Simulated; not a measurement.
SiO₂

```xyz
24
Lattice="5.2467 0.0000 0.0000 0.0000 9.5535 0.0000 0.0000 0.0000 8.8833" Properties=species:S:1:pos:R:3 pbc="T T T"
Si    0.0000    3.9685    7.5059
Si    2.6233    8.7453    3.0642
Si    0.0000    8.7453    1.3775
Si    2.6233    3.9685    5.8191
Si    0.0000    5.5850    1.3775
Si    2.6233    0.8082    5.8191
Si    0.0000    0.8082    7.5059
Si    2.6233    5.5850    3.0642
O     0.0000    4.7768    0.0000
O     2.6233    0.0000    4.4417
O     0.0000    0.0000    0.0000
O     2.6233    4.7768    4.4417
O     1.3117    0.4125    6.6625
O     3.9350    5.1893    2.2208
O     1.3117    9.1410    2.2208
O     3.9350    4.3642    6.6625
O     1.3117    4.3642    6.6625
O     3.9350    9.1410    2.2208
O     1.3117    5.1893    2.2208
O     3.9350    0.4125    6.6625
O     0.0000    7.1651    1.0599
O     2.6233    2.3884    5.5015
O     0.0000    2.3884    7.8235
O     2.6233    7.1651    3.3818
```

Space group Imma; a cell that goes back to a database of computed crystals (as listed there, or changed since), not necessarily the ambient phase.

These are results of Kohn-Sham DFT of a periodic cell, r2SCAN, built-in PAW, not measurements.

Core electrons are frozen (PAW), and the valence fields are smoothed inside the atomic spheres.

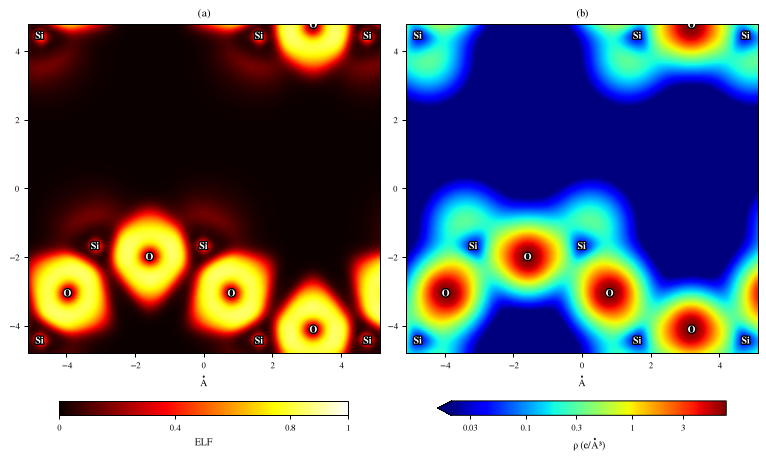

Figure 1. (a) ELF; (b) valence charge density (pseudo) on the (100) plane of the conventional cell.

Question: What do the fields say about this system?

Answer:
- The section cuts through Si and O sites.
- Si–O (1.60 Å): the density is about 1.3 e/Å³ at the midpoint; the ELF peaks at about 0.85 between the atoms, as expected for a polar covalent bond.
- The density dies away to nearly zero in the voids.
- The ELF also peaks beside O, away from the bonds: lone-pair regions.

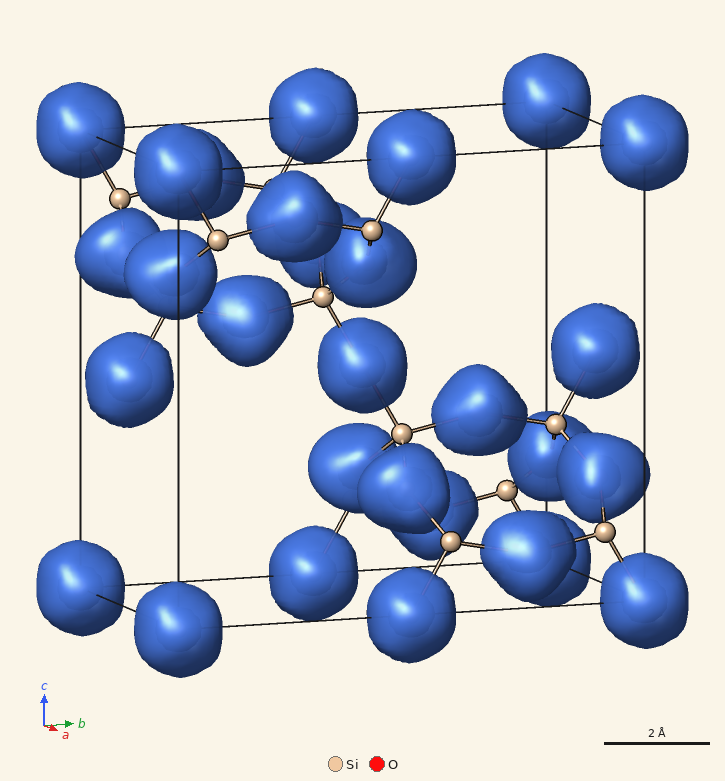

Figure 2. Isosurface of the ELF at 0.75 (blue), seen slightly off an axis. Only the valence region is drawn (cores and ρ < 0.01 e/Å³ removed). Sticks mark near contacts.

Question: Describe the localisation domains.

Answer: The ELF exceeds this value in 16 regions on O in which the atom's valence shell and bonds are merged, counted in one cell of 24 atoms. Any copies at cell faces, edges or corners count once.

Question: Does the calculation make it a metal, or give it a gap?

Answer: It is gapped, with a Kohn–Sham gap of 6.2 eV on the k-point mesh (the band edges may lie off the mesh, which would make the gap smaller).

The r2SCAN band structure behind this (12 atoms in its input) needed 40 s of wall time on 4 threads of Arm Neoverse V2, with a peak memory of 2 GiB. The command was `dft run input.yaml --threads 4 --pin off --max-ram 11264MiB --backend cpu --events-out ev --progress --plain --runs-dir out`. The host was shared, so the time is rough. The program was a development build.
